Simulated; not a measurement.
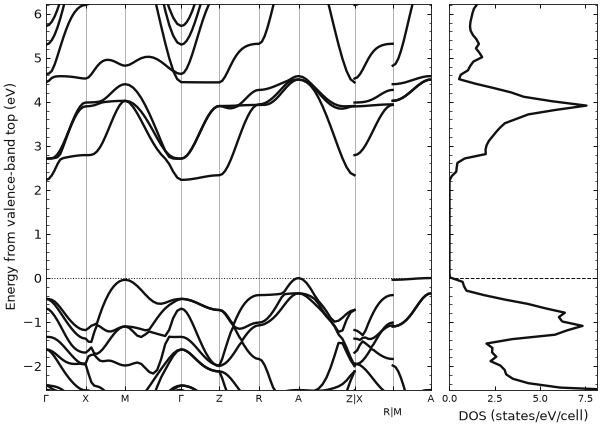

Band structure and density of states. Energies are counted from the top of the valence band.

Which of these calculations gave it?
A. BaTiO₃, space group P4mm (No. 99), 5 atoms in the cell; r2SCAN
B. SiC, space group P6_3mc, 4 atoms in the cell; r2SCAN
C. Y, space group Fm-3m (No. 225), 1 atom in the cell; PBEsol
D. Ti₂O, space group P-3m1 (No. 164), 3 atoms in the cell; PBEsol

A. The bands leave a gap. The gap along this path is 2.23 eV and indirect, from the valence-band top at A to the conduction-band bottom at Γ; the smallest direct gap is 2.70 eV, at Γ. The top valence level at A is a single band, not degenerate (spin aside). The top valence band spans 1.3 eV and the lowest conduction band 2.3 eV. A primitive tetragonal lattice: the path Γ–X–M–Γ–Z–R–A–Z|X–R|M–A runs through the special points of its Brillouin zone.

Level of theory: DFT r2SCAN, scalar-relativistic, plane waves, PAW, no spin polarisation, 8×8×8 k mesh, 500 eV cutoff, Gaussian smearing of 0.02 eV.

Timing: 4 timed runs behind this needed 9 s to 3.1 min of wall time each, on 1 to 2 threads of various AMD EPYC, Arm Neoverse and Intel Xeon processors. The hosts were shared, so the times are rough. The program was a development build.
